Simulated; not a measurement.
System: LiZn$_{18}$O$_{18}$ (cell with a defect).

The calculation's input:

```
crystal:
  lattice:
    - [-1.0e-10, -5.680065669, -5.2931776513]
    - [-4.9190811645, 2.8400328345, -5.2931776513]
    - [4.9190811645, 2.8400328344, -5.2931776513]
  atoms:
    - { symbol: Zn, position: [0.388688156, 0.0553548227, 0.0553548227] }
    - { symbol: Zn, position: [0.0553548227, 0.388688156, 0.0553548227] }
    - { symbol: Zn, position: [0.388688156, 0.7220214894, 0.388688156] }
    - { symbol: Zn, position: [0.388688156, 0.388688156, 0.7220214894] }
    - { symbol: Zn, position: [0.0553548227, 0.0553548227, 0.388688156] }
    - { symbol: Zn, position: [0.7088008691, 0.7210976929, 0.0640506452], spin: 0.1 }
    - { symbol: Zn, position: [0.7220214894, 0.388688156, 0.388688156] }
    - { symbol: Zn, position: [0.0572367678, 0.7218427846, 0.7333627231], spin: 0.1 }
    - { symbol: Zn, position: [0.7303913422, 0.0478094726, 0.7164233601], spin: 0.1 }
    - { symbol: Zn, position: [0.4442437116, 0.4442437116, 0.1109103782] }
    - { symbol: Zn, position: [0.1124020503, 0.7740263358, 0.1098714978], spin: 0.1 }
    - { symbol: Zn, position: [0.4442437116, 0.1109103782, 0.4442437116] }
    - { symbol: Zn, position: [0.4442437116, 0.7775770449, 0.7775770449] }
    - { symbol: Zn, position: [0.1109103782, 0.4442437116, 0.4442437116] }
    - { symbol: Zn, position: [0.7684281183, 0.1128006741, 0.1099144544], spin: 0.1 }
    - { symbol: Zn, position: [0.7775770449, 0.7775770449, 0.4442437116] }
    - { symbol: Zn, position: [0.1074078289, 0.1150555373, 0.7877437473], spin: 0.1 }
    - { symbol: Zn, position: [0.7775770449, 0.4442437116, 0.7775770449] }
    - { symbol: O, position: [0.2623196218, 0.9289862884, 0.9289862884] }
    - { symbol: O, position: [0.9289862884, 0.2623196218, 0.9289862884] }
    - { symbol: O, position: [0.2623196218, 0.5956529551, 0.2623196218] }
    - { symbol: O, position: [0.2623196218, 0.2623196218, 0.5956529551] }
    - { symbol: O, position: [0.9289862884, 0.9289862884, 0.2623196218] }
    - { symbol: O, position: [0.5956529551, 0.5956529551, 0.9289862884] }
    - { symbol: O, position: [0.5956529551, 0.2623196218, 0.2623196218] }
    - { symbol: O, position: [0.9289862884, 0.5956529551, 0.5956529551] }
    - { symbol: O, position: [0.5956529551, 0.9289862884, 0.5956529551] }
    - { symbol: O, position: [0.3178751773, 0.3178751773, 0.984541844] }
    - { symbol: O, position: [0.9916054811, 0.6473350939, 0.9831990424], spin: 0.1 }
    - { symbol: O, position: [0.3178751773, 0.984541844, 0.3178751773] }
    - { symbol: O, position: [0.3178751773, 0.6512085106, 0.6512085106] }
    - { symbol: O, position: [0.984541844, 0.3178751773, 0.3178751773] }
    - { symbol: O, position: [0.6510443452, 0.9891672429, 0.9928345848], spin: 0.1 }
    - { symbol: O, position: [0.6512085106, 0.6512085106, 0.3178751773] }
    - { symbol: O, position: [0.9739942156, 0.9826783656, 0.6576277974], spin: 0.1 }
    - { symbol: O, position: [0.6512085106, 0.3178751773, 0.6512085106] }
    - { symbol: Li, position: [0.9377498788, 0.9277462156, 0.9361412198], spin: 0.1 }
  host:
    lattice:
      - [3.279387443, 0.0, 0.0]
      - [-1.6396937215, 2.8400328345, 0.0]
      - [0.0, 0.0, 5.2931776513]
    atoms:
      - { symbol: Zn, position: [0.6666666667, 0.3333333333, 0.5006021986] }
      - { symbol: Zn, position: [0.3333333333, 0.6666666667, 0.0006021986] }
      - { symbol: O, position: [0.6666666667, 0.3333333333, 0.8797078014] }
      - { symbol: O, position: [0.3333333333, 0.6666666667, 0.3797078014] }
basis:
  ecutwfc: 420
  xc_grid: 2
kpoints:
  mp_grid: { grid: [2, 2, 2], shift: [0.5, 0.5, 0.5] }
hamiltonian:
  xc: pbe
scf:
  occupations: { method: gaussian, width: 0.02 }
  lower_state_search: "off"
output:
  forces: true
  stress: false
  eigenvalues: true
  populations: true
  charged_corrections:
    defect_position: [0.93055556, 0.93055556, 0.93055556]
    epsilon: [[10.5641, 0.0, 0.0], [0.0, 10.5641, 0.0], [0.0, 0.0, 11.6128]]
  write_density: true
  write_potential: true
  elf: true
  volumetric_format: npy
magnetization:
  spin_polarized: true
relax:
  adjacent_minimum: "off"
  f_tol: 0.03
  max_steps: 40
```

Launched as:

```sh
dft run input.yaml --threads 8 --pin off --max-ram 16384MiB --backend cpu --events-out ev --progress --plain --runs-dir out
```

The fields are those of the run's last geometry, not of the input's.

Spin-polarised.

Computed with DFT PBE, scalar-relativistic, plane waves, PAW.

What can the converged valence pseudo-density and electron localisation function tell about the bonding?

Answer. Li–O (1.91 Å): the density is about 0.42 e/Å³ at the midpoint; the ELF peaks at about 0.80 in the valence shell of O, 0.6 Å from its nucleus, and is about 0.50 at the midpoint.
Zn–O (1.95 Å): ρ is about 0.64 e/Å³ halfway; the ELF peaks at about 0.85 in the valence shell of O, 0.6 Å from its nucleus, and is about 0.25 at the midpoint: no shared electron pair shows on this line.
Zn–O (2.00 Å): ρ at the midpoint is about 0.57 e/Å³; the ELF peaks at about 0.85 in the valence shell of O, 0.6 Å from its nucleus, and is about 0.25 at the midpoint: no shared electron pair shows on this line.
Zn–O (2.05 Å): ρ at the midpoint is about 0.5 e/Å³; the ELF peaks at about 0.85 in the valence shell of O, 0.6 Å from its nucleus, and is about 0.20 at the midpoint: no localised pair shows between them.

Does the calculation give a band gap?

Answer. It has no gap at the Fermi level in this calculation.

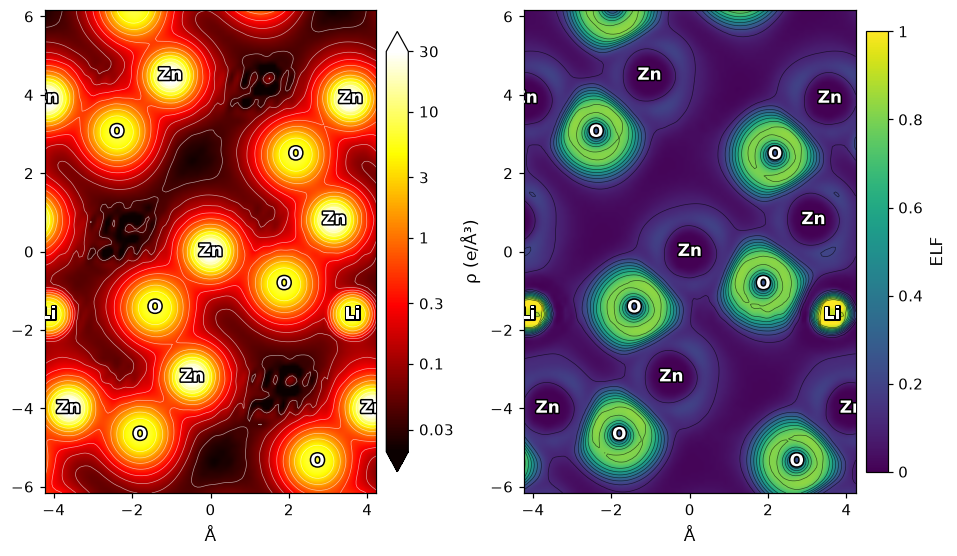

Computed valence pseudo-density and electron localisation function on the (101̄) plane of the calculation cell, in this order. 

In a PAW calculation such maps are meaningful between the atoms, not at the nuclei.

Run time: the PBE relaxation behind this (37 atoms in its input) took 2.9 min on 8 threads of Arm Neoverse V1, with a peak memory of 3.4 GiB. The machine was shared, and the program was a development build.
